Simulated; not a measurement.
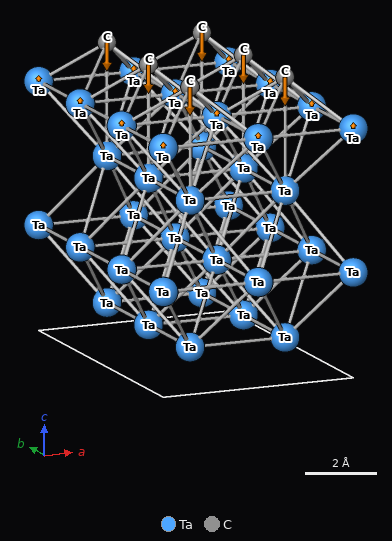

A constrained relaxation of a slab of composition Ta$_{4}$C (cut from the Fm-3m phase). The starting structure is drawn; orange arrows show the displacements, at their true length.

Style: ball-and-stick. Shown: the 2 × 3 repeat of the cell, outlined in the plane, without the vacuum, slightly off an axis.

Case: C put over a Ta atom of a lower plane. The slab is the (1 0 0) face of Ta with C on it. 2 atoms are held fixed.

The calculation used DFT PBEsol, scalar-relativistic, plane waves, PAW. Set-up: plane-wave cutoff 420 eV; k-point mesh 10 × 10 × 1; occupations gaussian; smearing width 0.1 eV; no spin polarisation; dipole correction; atoms relaxed in a fixed cell; force threshold 0.03 eV/Å; at most 70 steps.

Question: What happened in the run?

Answer: After 7 geometry steps the energy has fallen by 3.569 eV per cell of the calculation. Largest force component left free by the constraints: 4.7 eV/Å at the start, 0.01 eV/Å at the end. The largest move is that of the C atom, 0.87 Å along the normal (−c). By element the largest moves are C 0.87 Å, Ta 0.19 Å. The cell doesn't change. Among the contacts that change: C–Ta 3.323 → 2.391 Å, C–Ta 2.470 → 2.104 Å, Ta–Ta 2.894 → 2.981 Å, Ta–Ta 3.040 → 3.086 Å. Among the angles between lasting bonds that change: Ta–C–Ta 115.4° → 165.7°, Ta–C–Ta 73.4° → 89.1°. Cost: 29 s on 2 threads of Intel(R) Xeon(R) 6975P-C (Granite Rapids), on a shared host, peak memory 0.54 GiB.

Limits of the set-up: the periodic images lie only 3.0 Å apart, so the values are limited by the cell's size.
